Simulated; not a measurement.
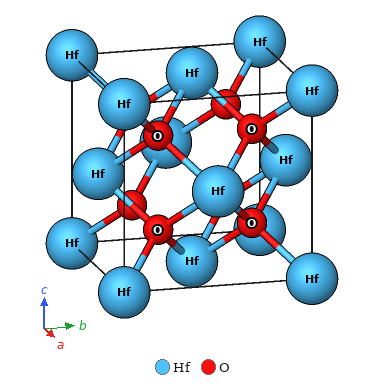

System: HfO₂, space group Fm-3m (No. 225). The picture shows the conventional cell.

Input of the run:
```
crystal:
  lattice:
    - [0.0, 2.5049537348, 2.5049537348]
    - [2.5049537348, 0.0, 2.5049537348]
    - [2.5049537348, 2.5049537348, 0.0]
  atoms:
    - { symbol: Hf, position: [0.0, 0.0, 0.0] }
    - { symbol: O, position: [0.25, 0.25, 0.25] }
    - { symbol: O, position: [0.75, 0.75, 0.75] }
basis:
  ecutwfc: 420
kpoints:
  mp_grid: { grid: [8, 8, 8] }
hamiltonian:
  xc: pbesol
scf:
  occupations: { method: fixed }
output:
  eigenvalues: true
phonons:
  method: dfpt
  dielectric: true
  rigid_motions: translations
  eigenvectors: true
```

Run as:
```bash
dft run input.yaml --threads 1 --pin off --max-ram 3072MiB --backend cpu --events-out ev --progress --plain --runs-dir out
```

Computed with an electronic-structure code: optical phonons of an insulator on the approach to the zone centre along x, y and z with the field of polar modes, imaginary frequencies are negative; plane waves with PAW datasets. Level: PBEsol, no spin polarisation.

wave cutoff 420 eV; k mesh 8×8×8; occupations fixed; volume relative to the relaxed cell 0.98.

Predict the polar optical modes, transverse and longitudinal, approaching the zone centre along x.

The transverse (TO, twofold) lines lie at 256.5 and the longitudinal (LO) ones at 631.8 cm⁻¹, the same along x, y and z by the cubic symmetry.

```tsv
at	frequency (cm⁻¹)	degeneracy	dipole strength ((D/Å)²/amu)
x	256.5	2	52.8
x	597.9	3	0
x	631.8	1	26.4
```

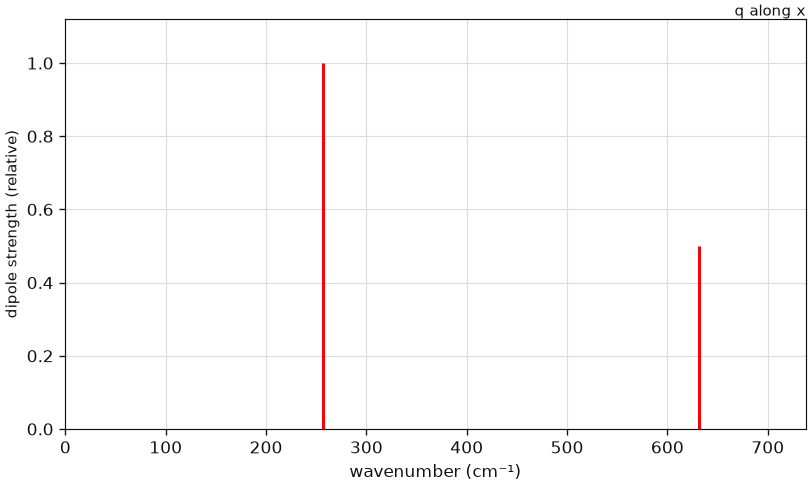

The spectrum is scaled to its strongest line.

Run time: a run of the PBEsol phonon calculation behind this needed 38 s (wall time) on one thread of Arm Neoverse V1, with a peak memory of 0.57 GiB. The host was shared, and the program was a development build.
